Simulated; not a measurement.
Na2La2Ti3O10

```cif
data_structure
_symmetry_space_group_name_H-M 'P 1'
_symmetry_Int_Tables_number 1
_cell_length_a 3.8353
_cell_length_b 3.8353
_cell_length_c 28.5737
_cell_angle_alpha 90.000
_cell_angle_beta 90.000
_cell_angle_gamma 90.000
_cell_volume 420.30
loop_
_atom_site_label
_atom_site_type_symbol
_atom_site_fract_x
_atom_site_fract_y
_atom_site_fract_z
_atom_site_occupancy
Na1 Na 0.00000 0.00000 0.28881 1
Na2 Na 0.50000 0.50000 0.78881 1
Na3 Na 0.50000 0.50000 0.21119 1
Na4 Na 0.00000 0.00000 0.71119 1
La1 La 0.00000 0.00000 0.42450 1
La2 La 0.50000 0.50000 0.92450 1
La3 La 0.50000 0.50000 0.07550 1
La4 La 0.00000 0.00000 0.57550 1
Ti1 Ti 0.00000 0.00000 0.00000 1
Ti2 Ti 0.50000 0.50000 0.50000 1
Ti3 Ti 0.00000 0.00000 0.14900 1
Ti4 Ti 0.50000 0.50000 0.64900 1
Ti5 Ti 0.50000 0.50000 0.35100 1
Ti6 Ti 0.00000 0.00000 0.85100 1
O1 O 0.00000 0.50000 0.00000 1
O2 O 0.50000 0.00000 0.50000 1
O3 O 0.50000 0.00000 0.00000 1
O4 O 0.00000 0.50000 0.50000 1
O5 O 0.00000 0.00000 0.06769 1
O6 O 0.50000 0.50000 0.56769 1
O7 O 0.50000 0.50000 0.43231 1
O8 O 0.00000 0.00000 0.93231 1
O9 O 0.00000 0.50000 0.13419 1
O10 O 0.50000 0.00000 0.63419 1
O11 O 0.50000 0.00000 0.13419 1
O12 O 0.00000 0.50000 0.63419 1
O13 O 0.50000 0.00000 0.36581 1
O14 O 0.00000 0.50000 0.86581 1
O15 O 0.00000 0.50000 0.36581 1
O16 O 0.50000 0.00000 0.86581 1
O17 O 0.00000 0.00000 0.20990 1
O18 O 0.50000 0.50000 0.70990 1
O19 O 0.50000 0.50000 0.29010 1
O20 O 0.00000 0.00000 0.79010 1
```

Space group I4/mmm; computed pressure about 4 GPa in this cell; computed without spin polarisation.

These are results of an electronic-structure code, DFT, PBE, plane-wave PAW, default files, scalar-relativistic, not measurements.

Q: Predict the valence pseudo-density and electron localisation function between the atoms.

A: Ti–O (1.74 Å): ρ at the midpoint is about 1.3 e/Å³; the ELF peaks at about 0.80 in the valence shell of O, 0.5 Å from its nucleus, and is about 0.30 at the midpoint.
Na–O (2.25 Å): ρ at the midpoint is about 0.2 e/Å³; the ELF peaks at about 0.85 in the valence shell of O, 0.7 Å from its nucleus, and is about 0.20 at the midpoint; a closed-shell, largely ionic contact.
La–O (2.55 Å): ρ is about 0.35 e/Å³ halfway; the ELF is about 0.20 at the midpoint: an ionic contact with no shared pair.
Ti–O (1.92 Å): the density is about 0.77 e/Å³ at the midpoint; the ELF peaks at about 0.85 in the valence shell of O, 0.6 Å from its nucleus, and is about 0.20 at the midpoint; no shared electron pair shows on this line.

Q: Metal or insulator at this level of theory?

A: It is gapped, with a Kohn–Sham gap of 2.2 eV on the k-point mesh (the band edges may lie off the mesh, which would make the gap smaller).

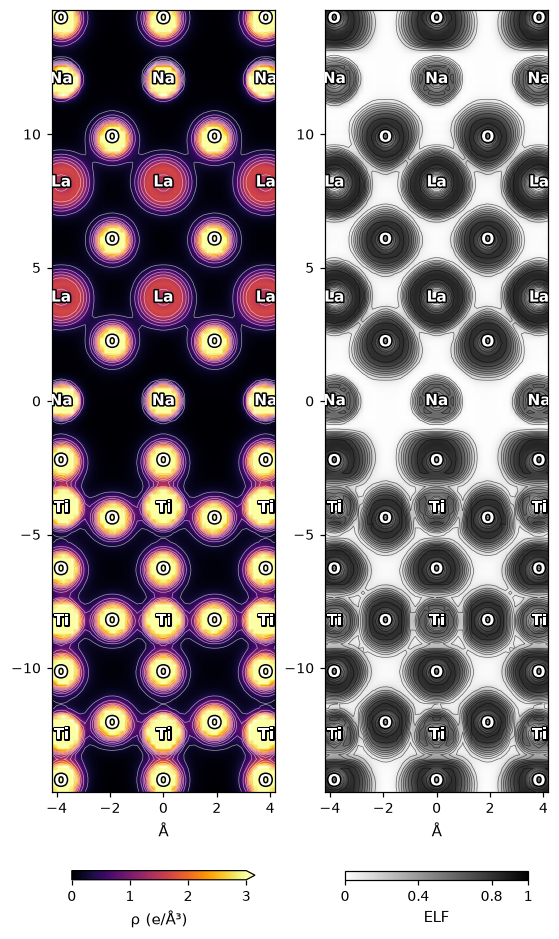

Computed valence pseudo-density and electron localisation function on the (100) plane of the conventional cell, in this order. 

In a PAW calculation such maps are meaningful between the atoms, not at the nuclei.

Timing: the run behind this (17 atoms in its input) took 17 min of wall time on one thread of Arm Neoverse V1. Command: `dft run input.yaml --threads 1 --pin off --max-ram 3072MiB --backend cpu --events-out ev --progress --plain --runs-dir out`. The host was shared, and the program was a development build.
